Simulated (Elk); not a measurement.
## Single-point calculation, with input and output: ZrO₂

ZrO₂ (6 atoms in the cell), computed with DFT, LDA (Perdew-Wang), all-electron APW+lo, Dirac cores, scalar-relativistic bands; ground state, no spin polarisation (Elk 11.2.3 (patched build)).

The structure derives from an entry of the Crystallography Open Database.

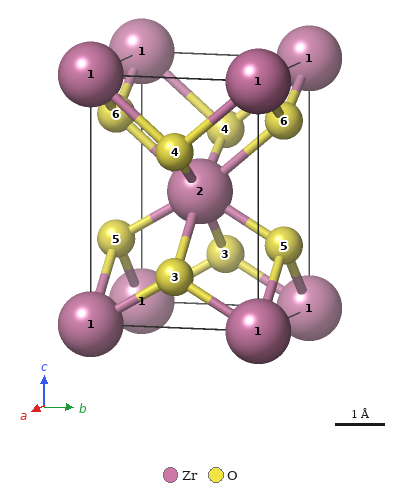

*The structure as given in the input (ball-and-stick view of the cell of the calculation, seen slightly off an axis; atoms are numbered from 1 in the order of the input).*

Near neighbours in the crystal (not all of them lie inside the picture): Zr has 8 O at 2.08 to 2.37 Å; O has 4 Zr at 2.08 to 2.37 Å.

**Summary**

```json
{"quantity": "outcome", "value": "converged"}
{"quantity": "space group (tolerance 0.01 Å)", "value": "P4₂/nmc (137)"}
{"quantity": "total energy", "value": "−7490.344229 hartree"}
{"quantity": "Fermi energy", "value": "0.323296 hartree"}
{"quantity": "gap on the k-point mesh", "value": "3.92 eV"}
{"quantity": "hardware", "value": "2 threads of Intel Xeon @ 2.90GHz (Ice Lake), 32 GiB of memory available, shared host"}
{"quantity": "wall time", "value": "57 s (CPU time 1.9 min)"}
{"quantity": "peak memory", "value": "0.17 GiB"}
```

**Input file (elk.in)**
```
tasks
  0

xctype
  3

rgkmax
  7.5

gmaxvr
  14.0

lmaxapw
  9

lmaxo
  7

lmaxi
  2

nrmtscf
  1.5

lradstp
  4

nempty
  5

epspot
  1e-06

epsengy
  0.0001

maxscl
  150

swidth
  0.001

sppath
  './'

avec
  6.79564411677 0.00000000000 0.00000000000
  0.00000000000 6.79564411677 0.00000000000
  0.00000000000 0.00000000000 9.78311214719

atoms
  2
  'Zr.in'
  2
  0.000000000000 0.000000000000 0.000000000000   0.000 0.000 0.000
  0.500000000000 0.500000000000 0.500000000000   0.000 0.000 0.000
  'O.in'
  4
  0.000000000000 0.500000000000 0.203000000000   0.000 0.000 0.000
  0.000000000000 0.500000000000 0.703000000000   0.000 0.000 0.000
  0.500000000000 0.000000000000 0.297000000000   0.000 0.000 0.000
  0.500000000000 0.000000000000 0.797000000000   0.000 0.000 0.000

ngridk
  6 6 4
```

Launch command:
```bash
OMP_NUM_THREADS=2 elk
```

**Standard output**
```
┌─────────────────────────────────┐
│ Elk code version 11.2.3 started │
└─────────────────────────────────┘

┌──────────────────┐
│ Current task : 0 │
└──────────────────┘

Info(findsymcrys): atomic basis shift (lattice) :
  0.2500000000      0.2500000000      0.2500000000
See GEOMETRY.OUT for new atomic positions

┌──────────────────┐
│ Elk code stopped │
└──────────────────┘
```

**INFO.OUT (set-up, first and last loops)**
```
┌─────────────────────────┐
│ Elk code version 11.2.3 │
└─────────────────────────┘

All units are atomic (Hartree, Bohr, etc.)

┌─────────────────────────────────────────────────┐
│ Ground-state run starting from atomic densities │
└─────────────────────────────────────────────────┘

Lattice vectors :
   6.795644117       0.000000000       0.000000000
   0.000000000       6.795644117       0.000000000
   0.000000000       0.000000000       9.783112147

Reciprocal lattice vectors :
  0.9245901050       0.000000000       0.000000000
   0.000000000      0.9245901050       0.000000000
   0.000000000       0.000000000      0.6422481121

Unit cell volume      :    451.7917396
Brillouin zone volume :   0.5490366284

Muffin-tin inner radius fraction :   0.1000000000E-01

Nuclei treated as point charges

Species : 1 (Zr)
 parameters loaded from : Zr.in
 name : zirconium
 nuclear charge    :   -40.00000000
 electronic charge :    40.00000000
 atomic mass :    166291.1793
 muffin-tin radius :    2.130000000
 number of radial points in muffin-tin :    897
 inner part over the whole radius :   0.9970632346E-02
 number on inner part of muffin-tin    :    641
 approximate nuclear radius :   0.8202877663E-04
 number of mesh points to nuclear radius :    332
 atomic positions (lattice), magnetic fields (Cartesian) :
  1 :   0.25000000  0.25000000  0.25000000    0.00000000  0.00000000  0.00000000
  2 :  -0.25000000 -0.25000000 -0.25000000    0.00000000  0.00000000  0.00000000

Species : 2 (O)
 parameters loaded from : O.in
 name : oxygen
 nuclear charge    :   -8.000000000
 electronic charge :    8.000000000
 atomic mass :    29165.12205
 muffin-tin radius :    1.470000000
 number of radial points in muffin-tin :    449
 inner part over the whole radius :   0.9346498048E-02
 number on inner part of muffin-tin    :    309
 approximate nuclear radius :   0.5115538663E-04
 number of mesh points to nuclear radius :    141
 atomic positions (lattice), magnetic fields (Cartesian) :
  1 :   0.25000000 -0.25000000  0.45300000    0.00000000  0.00000000  0.00000000
  2 :   0.25000000 -0.25000000 -0.04700000    0.00000000  0.00000000  0.00000000
  3 :  -0.25000000  0.25000000 -0.45300000    0.00000000  0.00000000  0.00000000
  4 :  -0.25000000  0.25000000  0.04700000    0.00000000  0.00000000  0.00000000

Total number of atoms per unit cell :    6
Total muffin-tin volume :    134.1807146
 ratio of muffin-tin to unit cell volume :   0.2969968303

Spin treatment :
 spin-unpolarised

Number of Bravais lattice symmetries :   16
Number of crystal symmetries         :   16
Crystal has inversion symmetry
Real symmetric eigensolver will be used

k-point grid :      6     6     4
k-point offset :    0.000000000       0.000000000       0.000000000
k-point set is reduced with full crystal symmetry group
Total number of k-points :       30

Muffin-tin radius times maximum |G+k| :    7.500000000
 using average radius
Maximum |G+k| for APW functions       :    4.437869822
Maximum (1/2)|G+k|²                   :    9.847344281
Maximum |G| for potential and density :    14.00000000
Constant for pseudocharge density :    7
 order of it for each species :   14  14
 order of it for pair densities of each species (exact exchange by exxq0 0: 15) :   14   8
Radial integration step length :    4

G-vector grid sizes :     32    32    45
Number of G-vectors :    20919

Maximum angular momentum used for
 APW functions            :    9
 outer part of muffin-tin :    7
 inner part of muffin-tin :    2

Total nuclear charge    :   -112.0000000
Total core charge       :    64.00000000
Total valence charge    :    48.00000000
Total excess charge     :    0.000000000
Total electronic charge :    112.0000000

Effective Wigner radius, rₛ :   0.9875154175

Number of empty states         :     30
Total number of valence states :     55
Total number of core states    :     64

Third-order local-orbitals added for an l without core states : T
Total number of local-orbitals :     58

Exchange-correlation functional :      3     0     0
 Perdew-Wang/Ceperley-Alder, Phys. Rev. B 45, 13244 (1992)
 gradient requirement :    0
 local density approximation (LDA)

Smearing type :    3
 Fermi-Dirac
Smearing width :   0.1000000000E-02
Effective electronic temperature (K) :    315.7750248

Mixing type :    3
 Broyden mixing, J. Phys. A: Math. Gen. 17, L317 (1984)

Kohn-Sham potential initialised from atomic data

┌──────────────────────────────┐
│ Self-consistent loop started │
└──────────────────────────────┘

┌─────────────────┐
│ Loop number : 1 │
└─────────────────┘

Energies :
 Fermi                       :     0.83346757105739E-01
 sum of occupied eigenvalues :     -4411.8534134153
 electron kinetic            :      7726.3661857195
 core electron kinetic       :      7518.7487587540
 Coulomb                     :     -14963.859237090
 Coulomb potential           :     -11797.260927716
 nuclear-nuclear             :     -937.82864694274
 electron-nuclear            :     -16271.260217882
 Hartree                     :      2245.2296277352
 Madelung                    :     -9065.2287732317
 xc potential                :     -340.95867141867
 exchange                    :     -244.42659995750
 correlation                 :     -9.6886104141902
 electron entropic           :    -0.23258417367270E-11
 total energy                :     -7491.6082617420

Charges :
 core                        :    64.00000000
 valence                     :    48.00000000
 interstitial                :    10.32251435
 muffin-tins (core leakage)
  species : 1 (Zr)
   atom 1                    :    36.16135688     (  0.8336873952E-04)
   atom 2                    :    36.16135688     (  0.8336873952E-04)
  species : 2 (O)
   atom 1                    :    7.338692971     ( -0.3296542870E-06)
   atom 2                    :    7.338692971     ( -0.3296542870E-06)
   atom 3                    :    7.338692971     ( -0.3296542870E-06)
   atom 4                    :    7.338692971     ( -0.3296542870E-06)
 total in muffin-tins        :    101.6774856
 total calculated charge     :    111.9994778
 total charge                :    112.0000000
 error                       :   0.5221969822E-03

[... loops left out ...]

┌──────────────────┐
│ Loop number : 17 │
└──────────────────┘

Energies :
 Fermi                       :     0.32329634983795
 sum of occupied eigenvalues :     -4399.1377736715
 electron kinetic            :      7725.9707299124
 core electron kinetic       :      7519.3502648025
 Coulomb                     :     -14963.079590059
 Coulomb potential           :     -11789.714327926
 nuclear-nuclear             :     -937.82864694274
 electron-nuclear            :     -16277.274753040
 Hartree                     :      2252.0238099238
 Madelung                    :     -9068.2224260959
 xc potential                :     -335.39417565752
 exchange                    :     -243.58466111325
 correlation                 :     -9.6507080818149
 electron entropic           :    -0.23022946121722E-11
 total energy                :     -7490.3442293418

Charges :
 core                        :    64.00000000
 valence                     :    48.00000000
 interstitial                :    11.56318854
 muffin-tins (core leakage)
  species : 1 (Zr)
   atom 1                    :    36.65572742     (  0.7913547578E-04)
   atom 2                    :    36.65572742     (  0.7913547578E-04)
  species : 2 (O)
   atom 1                    :    6.781339156     ( -0.3197608636E-06)
   atom 2                    :    6.781339156     ( -0.3197608636E-06)
   atom 3                    :    6.781339156     ( -0.3197608636E-06)
   atom 4                    :    6.781339156     ( -0.3197608636E-06)
 total in muffin-tins        :    100.4368115
 total calculated charge     :    111.9994940
 total charge                :    112.0000000
 error                       :   0.5060070415E-03

┌──────────────────────────────┐
│ Self-consistent loop stopped │
└──────────────────────────────┘

Wrote STATE.OUT
```

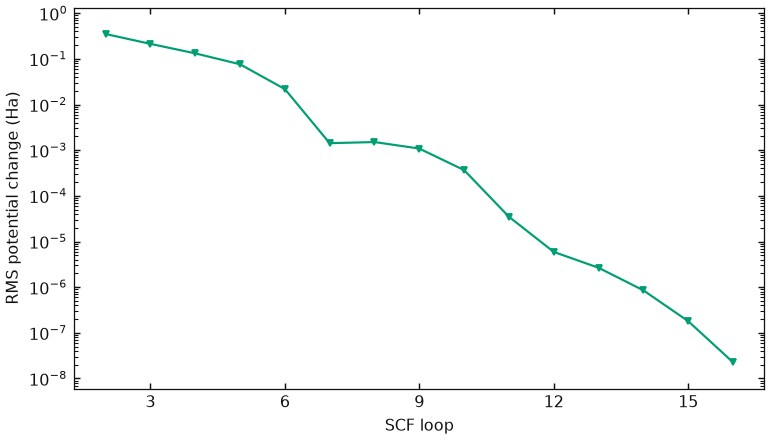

*Convergence of the self-consistent field: RMS potential change against the SCF loop.*

The residual falls almost steadily, with no more than small rises.
